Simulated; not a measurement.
# Single-point calculation of Al8In7Sb16 (charge +1) (part 2 of 2)

Al8In7Sb16 (defect cell, 31 atoms in the cell, total charge +1); DFT, PBE, plane waves, PAW, spin-polarised; cutoff 20 eV, 2×2×2 k-mesh, Gaussian smearing of 0.02 eV, collinear spins. The structure derives from a Materials Project entry. Some settings of this run were made unusual or wrong on purpose.

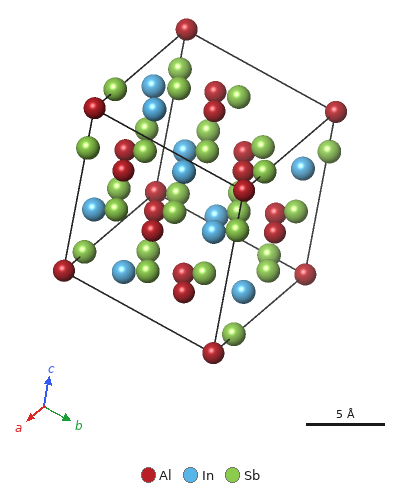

Figure 1. The input geometry (spheres-only view of the cell of the calculation, seen at an oblique angle). An atom can appear more than once, as a periodic image.

Output, continued
```
Per-site moments (μB) at R_I (Å): [(0.004281216811820059, 1.118343515644814), (0.0042461052299602375, 1.1185017488920044), (0.0042936005517837375, 1.1185091281624056), (0.004244386140473807, 1.1183367837016454), (0.004277532770833259, 1.1186908876444221), (0.004276852065143598, 1.1185237265628443), (0.004257231103082845, 1.1185166318662685), (0.004262009044420024, 1.1184248032775879), (0.001220908139031798, 1.1794843128724906), (0.0012247365955231652, 1.1795474315370338), (0.0011239084303760393, 1.1949583280384575), (0.0012250439909159065, 1.1794872959664027), (0.000672112910617871, 1.1825878630033513), (0.000671464390125284, 1.182771565629984), (0.0012152398501210828, 1.1793630677777995), (0.0017760767856213556, 1.1341360667626452), (0.0008631094779655424, 1.1205213436465065), (0.0008644002568245283, 1.1207486832047284), (0.0008402457392011806, 1.118343515644814), (0.0017807434718734437, 1.1343700392428857), (0.0008659081249303551, 1.1204462470970993), (0.0008646130588375696, 1.120652159603988), (0.0008416220104039955, 1.1185237265628443), (0.0017834524780705261, 1.1339500418960706), (0.0017802674661529451, 1.1338545013894525), (0.0008454735275614239, 1.1183367837016454), (0.000846498744942221, 1.1185017488920044), (0.0008686769536948963, 1.120323650809984), (0.0008647788993788623, 1.1204468251936688), (0.0008691853753558067, 1.1205905494504718), (0.0008664899066063342, 1.1206309091393771)]
Free energy (F): -125986.117555 eV
Harris-Foulkes:  -125986.117555 eV  (|F-HF|=1.14e-8)
Internal energy: -125986.114458 eV  (E = F + TS)
E sigma→0 (E₀):  -125986.116006 eV
Entropy (-TS):   -0.003097 eV (-0.100 meV/atom)
Fermi energy:    28.890782 eV
--- Per-component energies (eV) ---
  E_band       = 610.830442
  E_kinetic    = 3999.381237
  E_local      = -874.457080  (includes V_loc(G=0)·N_el)
  E_nonlocal   = 1842.970011
  E_hartree    = 141.512608
  E_xc         = -5278.994808
  E_vxc        = -4161.122339  (∫ρ·V_xc dr)
  E_paw        = -98332.766571  (= ΣΔE_a)
  E_vpaw       = -470.272515  (= ΣTr[D̂ρ^β])
  E_aug_tail   = -8.694108  (compensation charges beyond the density's cutoff)
  E_ewald      = -27475.065747
  E_smearing   = -0.003097  (= −TS)
  E_closure    = -0.000000  (closes the sum)
  E_deformation_potential = 11.361098  (in the stress; not in F)
  Σ components = -125986.117555   (vs F -125986.117555, Δ=0.00e0)
--- Forces (eV/Å), atoms counted from 1 ---
  atom   1  Al    -4.48208416    -3.83992961    -0.17136435
  atom   2  Al     3.86342019    -4.51737911     0.18193607
  atom   3  Al    -4.52777977     3.83664067    -0.20435446
  atom   4  Al     3.86348516     4.54733351     0.20413248
  atom   5  Al     4.50852843    -3.84377765    -0.19071115
  atom   6  Al     4.50015406     3.85050268    -0.15978702
  atom   7  Al    -3.87862932    -4.56997757     0.20974406
  atom   8  Al    -3.87070218     4.54754100     0.20898547
  atom   9  In    -0.02116401    36.67184897    32.53453557
  atom  10  In     0.14688592   -36.72427253    32.51895518
  atom  11  In    -0.04663434     0.04928536    -0.09537002
  atom  12  In    36.71751384    -0.05407902   -32.15049715
  atom  13  In     0.02162430     0.01537400    -0.12107152
  atom  14  In     0.03359726    -0.07472095    -0.25249293
  atom  15  In   -36.57295975     0.05638789   -32.07217618
  atom  16  Sb   -70.58673604     0.00113855   -27.42576330
  atom  17  Sb     1.12641488    -9.92659893  -122.34669202
  atom  18  Sb     1.14935816     9.94255281  -122.31612511
  atom  19  Sb     4.56457340     0.09407061   -95.22816851
  atom  20  Sb    70.62013591     0.01654558   -27.34596399
  atom  21  Sb    -1.11240858     9.97901956  -122.22716859
  atom  22  Sb    -1.17208892    -9.88530792  -122.29257050
  atom  23  Sb    -4.42772806    -0.07320307   -95.40147365
  atom  24  Sb    -0.08669415   -70.41466359    27.28453622
  atom  25  Sb     0.02964849    70.38436744    27.28475191
  atom  26  Sb    -0.00200651    -4.63013609    95.16572571
  atom  27  Sb    -0.09846113     4.54264052    95.23330050
  atom  28  Sb    -9.91159157     1.30654197   122.14109700
  atom  29  Sb     9.83966258    -1.42170779   122.27167214
  atom  30  Sb    -9.88010282    -1.30169717   122.35452513
  atom  31  Sb     9.71597304     1.42849348   122.38463582
  max |Σ_I F_I| component: 2.32e-2 eV/Å
--- Band table (eV; the first three rows and the last of 8) ---
  k-point 0 ↑: bands = ["-54.7166", "-54.7076", "-54.2061", "-51.9744", "-49.5190", "-49.5133", "-48.7609", "-48.7191", "-48.2217", "-48.0822", "-48.0080", "-48.0030", "-44.8336", "-44.0668", "-44.0627", "-42.3516", "-41.6433", "-41.6371", "-41.4353", "-40.0940", "-40.0731", "-39.8455", "-39.8320", "-24.1729", "-24.0388", "-23.4382", "-23.4295", "-22.4800", "-22.3585", "-20.7517", "-20.7458", "-20.5021", "-19.9056", "-19.9027", "-19.5794", "-19.0627", "-18.8725", "-18.8671", "-17.3277", "-16.2213",
      "-16.2161", "-16.1935", "-16.1895", "-14.3143", "-11.2451", "-11.1668", "-11.1588", "-10.7796", "-10.2464", "-10.2352", "-10.0538", "-9.8688", "-9.4818", "-8.9293", "-8.9249", "-8.3283", "-8.3154", "-8.2818", "-7.9204", "-7.1895", "-7.1265", "-7.0698", "-7.0637", "-5.7639", "-5.7588", "-4.4448", "-4.4057", "-4.0486", "-3.9288", "-3.0024", "-2.9953", "-1.8494", "-1.7120", "-1.6344", "-0.7640", "-0.7628", "-0.2257", "0.4194", "0.4275", "1.1627",
      "3.6508", "5.0193", "5.3513", "5.3573", "6.4814", "6.4862", "7.9595", "7.9631", "8.1055", "8.1974", "8.9530", "9.6614", "11.2849", "11.2923", "12.0725", "12.1216", "12.1645", "12.1680", "13.9445", "14.5294", "14.6633", "15.2039", "15.2059", "15.7964", "15.8009", "15.9000", "16.9614", "17.0735", "18.1291", "18.1411", "18.2414", "18.2458", "18.5720", "18.7817", "19.0618", "19.3035", "19.3094", "19.5680", "19.5711", "19.8887",
      "19.8919", "20.3382", "20.3402", "21.0590", "21.0773", "21.0796", "21.2442", "21.3868", "21.4325", "21.4402", "21.5426", "21.6181", "21.9178", "22.1541", "22.1550", "22.2041", "22.4797", "22.5960", "22.5981", "22.7167", "23.0443", "23.0491", "23.1936", "23.4308", "23.4330", "23.7797", "23.8669", "24.0627", "24.2821", "24.4011", "24.4050", "24.5983", "24.7526", "25.0288", "25.0385", "25.0462", "25.1657", "25.4502", "25.4593", "26.2910",
      "26.2937", "26.3389", "26.4003", "26.4652", "26.6516", "26.6533", "26.6564", "26.8404", "26.8782", "27.1811", "27.3034", "27.3109", "27.5925", "28.0179", "28.0228", "28.2050", "28.4609", "28.5479", "28.5578", "28.5608", "28.8732", "28.8750", "29.0470", "29.2685", "29.8225", "29.8248", "30.1220", "30.1582", "30.2995", "30.3007", "30.4320", "30.9332", "31.1019", "31.1487", "31.3076", "31.3831", "31.4242", "31.4267", "31.6484", "31.6522",
      "32.1305", "32.1328", "32.1355", "32.1948", "32.4785", "32.5277", "32.7524", "32.7890", "32.7934"]
  k-point 1 ↑: bands = ["-54.2775", "-53.3171", "-52.2862", "-52.0354", "-51.4829", "-49.1844", "-47.8843", "-47.4750", "-46.7718", "-46.5451", "-45.1813", "-44.7172", "-44.6462", "-43.3659", "-42.1971", "-42.1722", "-41.8517", "-40.8729", "-40.7356", "-39.9390", "-39.3030", "-38.7320", "-37.9664", "-26.3515", "-24.9346", "-24.8309", "-24.5177", "-24.2905", "-23.3808", "-23.2044", "-21.1183", "-20.0557", "-19.5844", "-19.5370", "-17.8944", "-17.8191", "-17.6344", "-15.8569", "-15.5721", "-15.3250",
      "-15.1218", "-14.9311", "-14.8610", "-13.8679", "-13.5094", "-13.2549", "-12.1037", "-11.6224", "-10.2630", "-9.8597", "-9.0526", "-8.7552", "-8.4824", "-7.6465", "-7.4040", "-6.5180", "-6.3888", "-5.4364", "-5.0068", "-4.9411", "-4.8423", "-4.6563", "-4.2172", "-3.5243", "-3.1234", "-2.6082", "-2.5364", "-2.2602", "-2.1492", "-1.9224", "-1.7114", "-1.6555", "-1.2948", "-0.6312", "0.4557", "0.7334", "0.9395", "1.2814", "2.0505", "2.3783",
      "2.5630", "2.9691", "4.2346", "4.2516", "5.2089", "5.4068", "6.0431", "6.8341", "8.3135", "8.4091", "9.4395", "10.0714", "11.0736", "11.7690", "13.3423", "13.3646", "13.9184", "14.9879", "15.6074", "15.8908", "16.0296", "16.6190", "16.7644", "16.8512", "16.9710", "17.3559", "17.8043", "18.0574", "18.1317", "18.4622", "18.8497", "19.0607", "19.2785", "19.3375", "19.7375", "19.7842", "19.9920", "20.3150", "20.5304", "20.6280",
      "20.8529", "21.0404", "21.2431", "21.3467", "21.4628", "21.6456", "21.6515", "21.7896", "21.7907", "21.9015", "22.0569", "22.1464", "22.2306", "22.4344", "22.6020", "22.6243", "22.8110", "23.0823", "23.1271", "23.2042", "23.2283", "23.3585", "23.7118", "23.8188", "23.8669", "24.0792", "24.1172", "24.3839", "24.5182", "24.5588", "24.6632", "24.6764", "24.9116", "24.9613", "25.1537", "25.2865", "25.5006", "25.5631", "25.5832", "25.6311",
      "25.8432", "26.1099", "26.4157", "26.5413", "26.5428", "26.9152", "27.0411", "27.2826", "27.5119", "27.6909", "27.9489", "28.1522", "28.3773", "28.6177", "28.6417", "28.7284", "29.1513", "29.5166", "29.5661", "29.9859", "30.1875", "30.2265", "30.4200", "30.4970", "30.5740", "30.8933", "30.9373", "31.0923", "31.1702", "31.3675", "31.4262", "31.7474", "31.8862", "31.9247", "32.2596", "32.3616", "32.5586", "32.7292", "33.0628", "33.1059",
      "33.1741", "33.4438", "33.9901", "34.0499", "35.2261", "35.4734", "35.4756", "36.5501", "37.0076"]
  k-point 2 ↑: bands = ["-54.2772", "-53.3179", "-52.2876", "-52.0322", "-51.4832", "-49.1846", "-47.8842", "-47.4756", "-46.7729", "-46.5455", "-45.1822", "-44.7184", "-44.6454", "-43.3644", "-42.1949", "-42.1743", "-41.8528", "-40.8698", "-40.7359", "-39.9427", "-39.3030", "-38.7286", "-37.9685", "-26.3503", "-24.9354", "-24.8306", "-24.5147", "-24.2926", "-23.3778", "-23.2049", "-21.1208", "-20.0567", "-19.5837", "-19.5349", "-17.8948", "-17.8183", "-17.6367", "-15.8604", "-15.5703", "-15.3272",
      "-15.1223", "-14.9292", "-14.8632", "-13.8650", "-13.5094", "-13.2590", "-12.0992", "-11.6213", "-10.2630", "-9.8596", "-9.0535", "-8.7552", "-8.4850", "-7.6485", "-7.4046", "-6.5190", "-6.3866", "-5.4354", "-5.0052", "-4.9429", "-4.8399", "-4.6587", "-4.2208", "-3.5228", "-3.1230", "-2.6078", "-2.5389", "-2.2594", "-2.1515", "-1.9197", "-1.7175", "-1.6580", "-1.2973", "-0.6285", "0.4579", "0.7395", "0.9460", "1.2760", "2.0498", "2.3792",
      "2.5609", "2.9687", "4.2325", "4.2551", "5.2122", "5.4108", "6.0446", "6.8334", "8.3158", "8.4094", "9.4316", "10.0702", "11.0778", "11.7701", "13.3447", "13.3585", "13.9207", "14.9860", "15.6083", "15.8878", "16.0308", "16.6191", "16.7651", "16.8525", "16.9696", "17.3561", "17.8066", "18.0582", "18.1292", "18.4613", "18.8495", "19.0621", "19.2804", "19.3354", "19.7397", "19.7819", "19.9918", "20.3142", "20.5339", "20.6264",
      "20.8529", "21.0421", "21.2425", "21.3468", "21.4649", "21.6445", "21.6515", "21.7881", "21.7901", "21.9009", "22.0572", "22.1451", "22.2306", "22.4349", "22.6018", "22.6239", "22.8114", "23.0837", "23.1282", "23.2058", "23.2265", "23.3572", "23.7112", "23.8168", "23.8654", "24.0778", "24.1139", "24.3849", "24.5173", "24.5597", "24.6634", "24.6766", "24.9122", "24.9602", "25.1544", "25.2872", "25.5023", "25.5622", "25.5847", "25.6306",
      "25.8429", "26.1087", "26.4158", "26.5429", "26.5460", "26.9168", "27.0417", "27.2822", "27.5102", "27.6923", "27.9490", "28.1516", "28.3775", "28.6152", "28.6436", "28.7288", "29.1502", "29.5183", "29.5654", "29.9853", "30.1878", "30.2253", "30.4211", "30.4973", "30.5748", "30.8908", "30.9376", "31.0934", "31.1706", "31.3675", "31.4268", "31.7496", "31.8870", "31.9223", "32.2608", "32.3613", "32.5580", "32.7290", "33.0636", "33.1060",
      "33.1746", "33.4438", "33.9889", "34.0502", "35.2258", "35.4719", "35.4770", "36.5504", "37.0076"]
  k-point 3 ↓: bands = ["-55.1391", "-53.4325", "-52.1299", "-52.1259", "-50.8531", "-49.2871", "-47.9999", "-46.8792", "-46.5151", "-46.5091", "-45.5722", "-45.5664", "-45.0803", "-43.0149", "-41.8281", "-41.5820", "-41.5736", "-40.8473", "-39.8215", "-39.2212", "-39.2150", "-39.1920", "-38.5302", "-26.3472", "-25.0780", "-25.0726", "-24.0976", "-23.5441", "-23.5399", "-21.5023", "-21.1179", "-19.8035", "-19.3843", "-19.3828", "-18.3343", "-18.0084", "-18.0069", "-17.8250", "-17.4557", "-15.1511",
      "-14.3292", "-14.3257", "-13.8440", "-13.8429", "-12.4311", "-11.8549", "-11.8464", "-10.1242", "-10.0788", "-10.0746", "-9.8297", "-9.1826", "-9.1772", "-8.8324", "-7.2417", "-7.0604", "-7.0515", "-6.9274", "-5.4586", "-5.3704", "-5.1236", "-4.6948", "-3.8014", "-3.3821", "-3.3744", "-2.9702", "-2.4556", "-2.4447", "-1.8143", "-1.6359", "-1.2146", "-1.0551", "-1.0527", "-0.4791", "-0.4496", "0.6109", "0.6149", "1.7832", "1.7897", "2.1391",
      "4.1922", "4.3764", "4.3828", "5.4171", "5.6918", "5.7031", "6.6930", "6.8788", "8.2902", "9.6920", "9.6984", "9.7073", "10.0812", "11.7857", "12.0191", "13.0998", "13.1080", "14.2026", "15.3890", "15.3912", "16.0445", "16.4400", "16.4680", "16.9304", "17.2955", "17.7092", "17.7118", "18.1158", "18.5158", "18.9072", "19.3075", "19.4704", "19.4746", "20.0815", "20.3460", "20.3696", "20.3736", "20.5047", "20.5085", "20.6577",
      "20.9082", "20.9953", "20.9980", "21.0231", "21.3936", "21.5147", "21.5165", "21.6313", "21.6602", "22.1942", "22.3371", "22.3429", "22.4281", "22.6314", "22.7765", "22.7793", "22.9523", "23.1334", "23.3065", "23.3094", "23.4417", "23.5128", "23.5446", "23.5494", "23.6543", "23.8537", "24.1276", "24.1345", "24.1433", "24.1476", "24.3173", "24.4717", "24.4728", "24.5787", "24.7933", "24.7968", "24.9741", "25.6348", "25.6382", "25.7537",
      "26.0123", "26.0234", "26.0255", "26.3238", "26.4809", "26.6995", "27.0783", "27.2449", "27.6328", "27.6345", "28.1382", "28.1921", "28.1950", "28.5196", "28.9093", "28.9107", "29.0354", "29.4049", "29.4054", "29.4839", "29.8133", "29.8160", "30.1923", "30.3235", "30.6272", "30.7224", "30.7246", "30.8383", "30.8398", "31.4519", "31.5272", "31.6017", "31.9529", "32.1425", "32.4328", "32.4401", "32.4722", "32.8201", "32.8219", "33.6039",
      "33.8192", "33.8217", "34.0719", "34.1610", "35.3967", "35.9938", "35.9963", "36.1918", "37.6727"]
```

What the run reported

| quantity | value |
| --- | --- |
| outcome | converged |
| electrons treated | 354 |
| free energy | −125986.1176 eV |
| Fermi energy | 28.891 eV |
| gap on the k-point mesh | none (metallic) |
| net moment of the cell | 0.88 μB |
| integrated absolute moment | 0.88 μB |
| largest force (length of the vector) | 122.778 eV/Å |
| wall time | 11 s (CPU time 41 s) |
| peak memory | 1 GiB |

Diagnosis

A setting was made wrong on purpose: a cutoff far too low (`basis.ecutwfc`). The plane-wave basis is far from complete, so energies, forces and above all the stress are wrong. The run converged all the same; its numbers are those of the faulty input and shouldn't be used. Warnings of the run: the cutoff is below the recommended one; no lower state was ruled out. The cell is charged and computed with a neutralising background, so its energy and pressure depend on the cell and aren't those of a real crystal.

Hardware used: 4 threads of AMD EPYC 9R45 (Zen 5). The host was shared, and the program was a development build.
